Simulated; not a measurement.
## Al2O3: a changed input and its effect

System: Al2O3 (C2/c, 10 atoms in the cell).
Method of run 1: Kohn-Sham DFT of a periodic cell, RPBE, built-in PAW, no spin polarisation.

The structure derives from a Materials Project entry. Text and figures count atoms from 1; the logs count them from 0 in places.

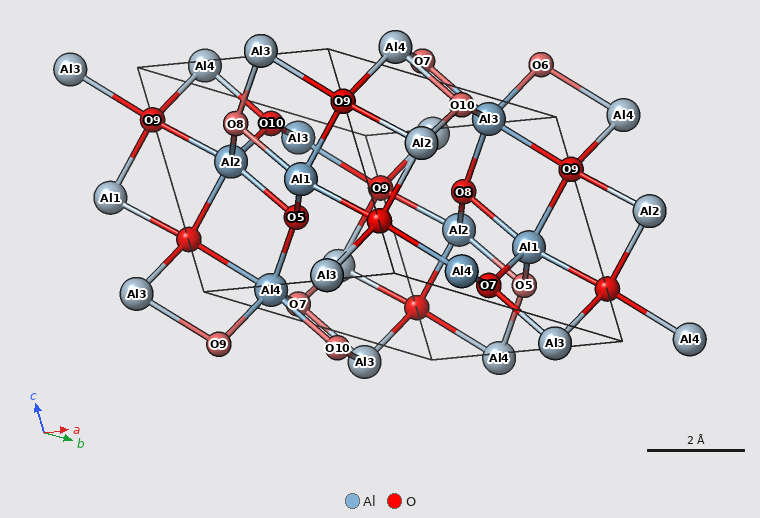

The structure as given in the input (ball-and-stick view of the cell of the calculation, seen at an oblique angle; neighbours outside the cell are drawn fainter; atoms are numbered from 1 in the order of the input). An atom can appear more than once, as a periodic image.

Input file, run 1:
```yaml
crystal:
  lattice:
    - [4.4334771845, -2.8698963189, 0.0]
    - [4.4334771845, 2.8698963189, 0.0]
    - [-2.1885524425, 0.0, 4.657856567]
  atoms:
    - { symbol: Al, position: [0.742024, 0.927251, 0.418957] }
    - { symbol: Al, position: [0.257976, 0.072749, 0.581043] }
    - { symbol: Al, position: [0.927251, 0.742024, 0.918957] }
    - { symbol: Al, position: [0.072749, 0.257976, 0.081043] }
    - { symbol: O, position: [0.392686, 0.180622, 0.354953] }
    - { symbol: O, position: [0.957358, 0.042642, 0.25] }
    - { symbol: O, position: [0.819378, 0.607314, 0.145047] }
    - { symbol: O, position: [0.607314, 0.819378, 0.645047] }
    - { symbol: O, position: [0.042642, 0.957358, 0.75] }
    - { symbol: O, position: [0.180622, 0.392686, 0.854953] }
hamiltonian:
  xc: rpbe
  pseudopotentials: { kind: paw }
kpoints:
  mp_grid: { grid: [6, 6, 6] }
scf:
  occupations: { method: fermi_dirac, width: 0.05 }
output:
  forces: true
  stress: true
  eigenvalues: true
  write_density: true
  write_potential: true
  elf: true
  volumetric_format: npy
relax:
  f_tol: 0.01
  max_steps: 40
  cell: { stress_tol: 0.05 }
```

Launched with:
```bash
dft run input.yaml --threads 4 --pin off --max-ram 11264MiB --backend cpu --events-out ev --progress --plain --runs-dir out
```

Hardware: 4 threads of Arm Neoverse V2, 24 GiB of memory available, shared host.

Output, shortened to warnings, some set-up lines, iterations and results (run 1):
```
Basis set: ecut = 420 eV, 2313 PW (Γ), exchange–correlation on 72×72×72 points (8 copies of the dense FFT grid, shifted against one another)
Symmetry: 4 space group operations
k-points: 68 of 216
Initial density: superposition of atomic densities (neutral atoms: chi_scale 0, normalization atom), corrected by the library's trained network
[...]
SCF iter   1: F=—  HF=-5590.694750 eV  |F-HF|=—  |Δ(HF+E_count)|=         —  Δρ=4.94e-3  dr2=2.86e-2  ethr=1.77e-3  ⟨swp⟩=6.8  Hψ=12018  notcnv=0  defer=36
SCF iter   2: F=—  HF=-5590.692143 eV  |F-HF|=—  |Δ(HF+E_count)|=   2.61e-3  Δρ=2.37e-3  dr2=2.59e-3  ethr=5.97e-5  ⟨swp⟩=2.1  Hψ=4499  notcnv=0  defer=290
SCF iter   3: F=—  HF=-5590.693181 eV  |F-HF|=—  |Δ(HF+E_count)|=   1.04e-3  Δρ=1.08e-3  dr2=9.35e-4  ethr=5.40e-6  ⟨swp⟩=2.0  Hψ=3328  notcnv=0  defer=290
SCF iter   4: F=—  HF=-5590.693815 eV  |F-HF|=—  |Δ(HF+E_count)|=   6.34e-4  Δρ=1.36e-4  dr2=2.82e-5  ethr=1.95e-6  ⟨swp⟩=2.1  Hψ=3158  notcnv=0  defer=290
SCF iter   5: F=—  HF=-5590.693876 eV  |F-HF|=—  |Δ(HF+E_count)|=   6.14e-5  Δρ=8.37e-5  dr2=6.47e-6  ethr=5.88e-8  ⟨swp⟩=2.0  Hψ=3649  notcnv=0  defer=290
[... 75 lines ...]
SCF iter   2: F=—  HF=-5590.744551 eV  |F-HF|=—  |Δ(HF+E_count)|=   1.42e-4  Δρ=3.21e-6  dr2=7.03e-9  ethr=4.45e-11  ⟨swp⟩=3.0  Hψ=5219  notcnv=0
SCF iter   3: F=—  HF=-5590.744551 eV  |F-HF|=—  |Δ(HF+E_count)|=   1.24e-9  Δρ=1.81e-6  dr2=1.44e-9  ethr=1.47e-11  ⟨swp⟩=2.6  Hψ=3792  notcnv=0
SCF iter   4: F=-5590.744551 eV  HF=-5590.744551 eV  |F-HF|=1.56e-10  |Δ(HF+E_count)|=   3.15e-9  Δρ=3.14e-7  dr2=7.51e-11  ethr=1.00e-12  ⟨swp⟩=7.2  Hψ=13608  notcnv=0
SCF 11 converged in 4 iterations: F = -5590.744551 eV  dr2 = 7.51e-11
relax step  11: F+E_penalty+E_count = -5590.74455075 eV  Δ(F+E_penalty+E_count) = -1.466e-4 eV  max|allowed force component| = 2.712e-4 eV/Å  Δτ_max = 0.0000 Å  P = +0.003 …
basis re-selected at this cell: Δ(F+E_penalty+E_count) = -1.466e-4 eV, ΔP = +0.001 GPa vs the last step (what re-selecting the basis moved, of the pressure what is left beyond the Pulay correction that the steps carried, after the strain that the cell walked since its last selection, with what the …
SCF converged after 4 iterations
Free energy (F): -5590.744551 eV
Harris-Foulkes:  -5590.744551 eV  (|F-HF|=1.56e-10)
Internal energy: -5590.744551 eV  (E = F + TS)
E sigma→0 (E₀):  -5590.744551 eV
Fermi energy:    5.805867 eV
--- Per-component energies (eV) ---
  E_band       = -129.328381
  E_kinetic    = 1171.220163
  E_local      = -2825.759737  (includes V_loc(G=0)·N_el)
  E_nonlocal   = 317.750121
  E_hartree    = 1063.139563
  E_xc         = -611.810307
  E_vxc        = -691.092870  (∫ρ·V_xc dr)
  E_paw        = -2839.767138  (= ΣΔE_a)
  E_vpaw       = -227.740076  (= ΣTr[D̂ρ^β])
  E_aug_tail   = 0.014916  (compensation charges beyond the density's cutoff)
  E_ewald      = -1865.337679
  E_core_change = -0.194453  (= ΣΔE_core)
  E_smearing   = -0.000000  (= −TS)
  E_closure    = -0.000000  (closes the sum)
  Σ components = -5590.744551   (vs F -5590.744551, Δ=0.00e0)
--- Forces (eV/Å), atoms counted from 1 ---
  atom   1  Al     0.00000243     0.00027118     0.00014281
  atom   2  Al    -0.00000243    -0.00027118    -0.00014281
  atom   3  Al     0.00000243    -0.00027118     0.00014281
  atom   4  Al    -0.00000243     0.00027118    -0.00014281
  atom   5  O      0.00007347     0.00026312    -0.00013935
  atom   6  O     -0.00000000     0.00002631    -0.00000000
  atom   7  O     -0.00007347     0.00026312     0.00013935
  atom   8  O     -0.00007347    -0.00026312     0.00013935
  atom   9  O      0.00000000    -0.00002631     0.00000000
  atom  10  O      0.00007347    -0.00026312    -0.00013935
  max |Σ_I F_I| component: 0.00e0 eV/Å
--- Stress (GPa, compression-positive) ---
        0.004118       0.000000       0.001730
        0.000000       0.001589      -0.000000
        0.001720      -0.000000       0.001967
  P = ⅓ Tr σ = 0.0026 GPa (0.026 kbar)
--- Relaxed structure (8 steps of the walk, 7 accepted, 3 SCFs on fresh bases) ---
  F+E_penalty+E_count = -5590.74455075 eV   max|allowed force component| = 2.712e-4 eV/Å   (the final SCF, on the basis selected at the relaxed cell)
[...]
```

The input of run 2 differs as follows (lines with − go, lines with + come):
```diff
-  xc: rpbe
+  xc: r2scan
+  dispersion: d3bj
```

How does run 2 compare with run 1?

The total energies belong to different models, so their difference says nothing on which is more stable or more accurate. The gap on the mesh goes from 4.63 to 5.49 eV. The volume per atom goes from 12.27 to 11.42 Å³. The functional changes from RPBE to r2SCAN. The SCF takes 46 iterations over all geometry steps against 63. The default cutoff goes from 420 to 500 eV with the change. On the same kind of shared host run 2 took about 1.6 times as long.

Output, shortened to warnings, some set-up lines, iterations and results (run 2):
```
Warning: the engine holds no damping parameters fitted to this dispersion correction and functional, so the run takes those fitted to r2scan beside the three-body term, which d3bj leaves out (hamiltonian.dispersion, under Limitations)
Basis set: ecut = 500 eV, 3023 PW (Γ), exchange–correlation on 160×160×160 points (64 copies of the dense FFT grid, shifted against one another)
Symmetry: 4 space group operations
k-points: 68 of 216
Initial density: superposition of atomic densities (neutral atoms: chi_scale 0, normalization atom), corrected by the library's trained network
[...]
SCF iter   1: F=—  HF=-5589.560073 eV  |F-HF|=—  |Δ(HF+E_count)|=         —  Δρ=7.72e-3  dr2=7.32e-2  dr2_τ=6.09e-1  ethr=1.77e-3  ⟨swp⟩=6.8  Hψ=12063  notcnv=0  defer=36
SCF iter   2: F=—  HF=-5589.970356 eV  |F-HF|=—  |Δ(HF+E_count)|=   4.10e-1  Δρ=4.81e-3  dr2=1.70e-2  dr2_τ=1.82e-3  ethr=1.52e-4  ⟨swp⟩=3.0  Hψ=5249  notcnv=0  defer=298
SCF iter   3: F=—  HF=-5589.970130 eV  |F-HF|=—  |Δ(HF+E_count)|=   2.26e-4  Δρ=1.01e-3  dr2=9.55e-4  dr2_τ=1.56e-4  ethr=3.55e-5  ⟨swp⟩=3.0  Hψ=3616  notcnv=0  defer=298
SCF iter   4: F=—  HF=-5589.970093 eV  |F-HF|=—  |Δ(HF+E_count)|=   3.66e-5  Δρ=1.74e-4  dr2=2.62e-5  dr2_τ=3.31e-6  ethr=1.99e-6  ⟨swp⟩=2.0  Hψ=3605  notcnv=0  defer=298
SCF iter   5: F=—  HF=-5589.970104 eV  |F-HF|=—  |Δ(HF+E_count)|=   1.08e-5  Δρ=6.74e-5  dr2=4.69e-6  dr2_τ=5.14e-7  ethr=5.45e-8  ⟨swp⟩=2.0  Hψ=3230  notcnv=0  defer=298
[... 52 lines ...]
SCF iter   2: F=—  HF=-5590.048085 eV  |F-HF|=—  |Δ(HF+E_count)|=   7.19e-7  Δρ=1.13e-6  dr2=9.15e-10  dr2_τ=1.96e-10  ethr=4.83e-12  ⟨swp⟩=3.8  Hψ=5402  notcnv=0
SCF iter   3: F=—  HF=-5590.048085 eV  |F-HF|=—  |Δ(HF+E_count)|=  7.28e-11  Δρ=5.17e-7  dr2=2.40e-10  dr2_τ=1.85e-11  ethr=1.91e-12  ⟨swp⟩=2.7  Hψ=3722  notcnv=0
SCF iter   4: F=-5590.048085 eV  HF=-5590.048085 eV  |F-HF|=4.37e-11  |Δ(HF+E_count)|=  2.43e-10  Δρ=2.77e-7  dr2=6.88e-11  dr2_τ=7.68e-12  ethr=1.00e-12  ⟨swp⟩=8.6  Hψ=11827 …
SCF 8 converged in 4 iterations: F = -5590.048085 eV  dr2 = 6.88e-11
relax step   8: F+E_penalty+E_count = -5590.04808497 eV  Δ(F+E_penalty+E_count) = +6.003e-6 eV  max|allowed force component| = 2.159e-3 eV/Å  Δτ_max = 0.0000 Å  P = -0.005 …
basis re-selected at this cell: Δ(F+E_penalty+E_count) = +6.003e-6 eV, ΔP = +0.000 GPa vs the last step (what re-selecting the basis moved, of the pressure what is left beyond the Pulay correction that the steps carried, after the strain that the cell walked since its last selection, with what the …
SCF converged after 4 iterations
Free energy (F): -5590.048085 eV
Harris-Foulkes:  -5590.048085 eV  (|F-HF|=4.37e-11)
Internal energy: -5590.048085 eV  (E = F + TS)
E sigma→0 (E₀):  -5590.048085 eV
Fermi energy:    6.318832 eV
--- Per-component energies (eV) ---
  E_band       = -145.324564
  E_kinetic    = 1186.526222
  E_local      = -2740.469740  (includes V_loc(G=0)·N_el)
  E_nonlocal   = 320.489176
  E_hartree    = 1028.417458
  E_xc         = -598.066839
  E_vxc        = -775.737187  (∫ρ·V_xc dr)
  E_paw        = -2857.296328  (= ΣΔE_a)
  E_vpaw       = -241.377028  (= ΣTr[D̂ρ^β])
  E_aug_tail   = 0.006421  (compensation charges beyond the density's cutoff)
  E_vtau       = 48.402255  (kinetic-family band-sum trace: ∫τ·v_τ [+ j·A + Jᵃ·Aᵃ] dr)
  E_ewald      = -1928.394313
  E_disp       = -0.828064  (pairwise vdW)
  E_core_change = -0.432078  (= ΣΔE_core)
  E_smearing   = -0.000000  (= −TS)
  E_closure    = 0.000000  (closes the sum)
  Σ components = -5590.048085   (vs F -5590.048085, Δ=0.00e0)
--- Forces (eV/Å), atoms counted from 1 ---
  atom   1  Al    -0.00191273    -0.00139812    -0.00215920
  atom   2  Al     0.00191273     0.00139812     0.00215920
  atom   3  Al    -0.00191273     0.00139812    -0.00215920
  atom   4  Al     0.00191273    -0.00139812     0.00215920
  atom   5  O     -0.00151035     0.00165264    -0.00185534
  atom   6  O     -0.00000000    -0.00008559    -0.00000000
  atom   7  O      0.00151035     0.00165264     0.00185534
  atom   8  O      0.00151035    -0.00165264     0.00185534
  atom   9  O      0.00000000     0.00008559     0.00000000
  atom  10  O     -0.00151035    -0.00165264    -0.00185534
  max |Σ_I F_I| component: 1.73e-18 eV/Å
--- Stress (GPa, compression-positive) ---
        0.001945       0.000000      -0.008097
        0.000000      -0.006500       0.000000
       -0.008070       0.000000      -0.010046
  P = ⅓ Tr σ = -0.0049 GPa (-0.049 kbar)
--- Relaxed structure (6 steps of the walk, 6 accepted, 2 SCFs on fresh bases) ---
[...]
```

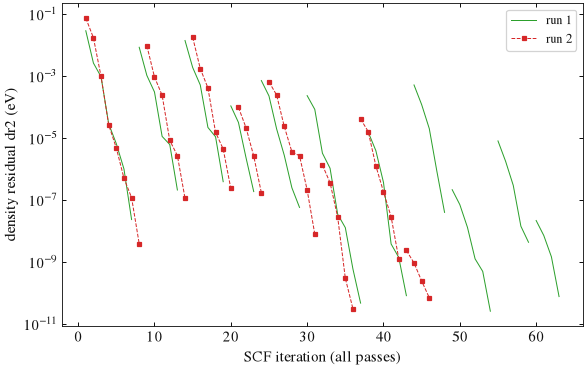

Convergence of the two runs: density residual dr2 against the SCF iteration. A break in a curve parts two SCF passes. Run 1 takes 63 iterations in all, and run 2 takes 46.

The two runs side by side:

| quantity | run 1 | run 2 |
| --- | --- | --- |
| outcome | converged | converged |
| free energy per atom (eV) | −559.0745 | −559.0048 |
| gap on the mesh (eV) | 4.63 | 5.49 |
| pressure (GPa) | 0.00 | 0.00 |
| volume per atom (Å³) | 12.27 | 11.42 |
| largest force (eV/Å) | 0.000 | 0.003 |
| SCF iterations | 63 | 46 |
| irreducible k-points | 68 | 68 |
| wall time (shared host) | 42 s | 67 s |

For run 1: Points of doubt noted for this run: forces on files of another functional. For run 2: Warnings: the dispersion correction has no parameters fitted for this combination and takes those fitted for r2SCAN with other terms.
